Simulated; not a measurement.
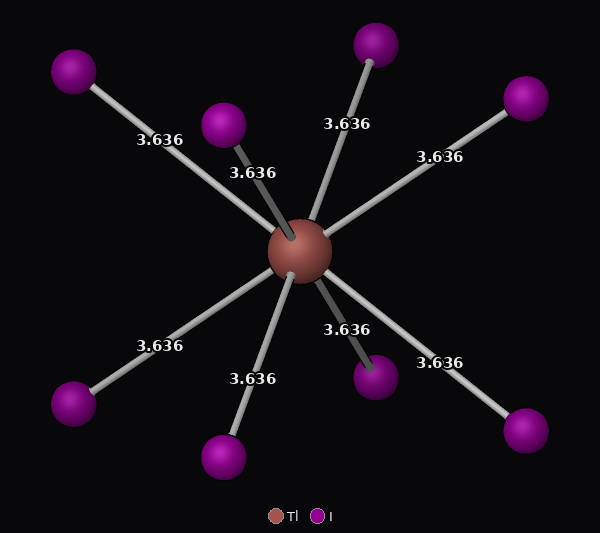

The surroundings of site Tl1 (at 0.000, 0.000, 0.000) in TlI (Pm-3m), with bond lengths in Å.

The cell is taken from a calculation's input that goes back to an entry of the Crystallography Open Database (an earlier step may have relaxed or displaced it).

```xyz
2
Lattice="4.1980 0.0000 0.0000 0.0000 4.1980 0.0000 0.0000 0.0000 4.1980" Properties=species:S:1:pos:R:3 pbc="T T T"
Tl    0.0000    0.0000    0.0000
I     2.0990    2.0990    2.0990
```

Bond valence s = exp((R0 − d)/b), R0 fitted to published crystal structures with b = 0.37 Å; R0 in Å: Tl+–I 2.827.

Q: Calculate the bond-valence sum of Tl1 from the bonds drawn.

A: 8 × 0.112 = 0.90 v.u., against a formal valence of 1: underbonded (bonds long for this ion) by 0.10.

Q: And over the whole structure?

A:
| site | x, y, z | formal valence | bond-valence sum | difference |
| --- | --- | --- | --- | --- |
| Tl1 | 0.000, 0.000, 0.000 | +1 | 0.90 | -0.10 |
| I1 | 0.500, 0.500, 0.500 | −1 | 0.90 | -0.10 |

These sums include all anions within 5 Å. The global instability index (root mean square of the differences over all atoms) is 0.10 v.u.: moderate strain, common in real structures. The cell was not relaxed for this table, and a volume that is off by a few per cent shifts all sums together.

Timing: a run of the LDA single point behind this (2 atoms in its input) took 3 s (wall time) on one thread of virtual AMD Turin (Zen 5), with a peak memory of 0.39 GiB. The command was `dft run input.yaml --threads 1 --pin off --max-ram 2560MiB --backend cpu --events-out ev --progress --plain --runs-dir out`. The host was shared, so the time is rough. The program was a development build.
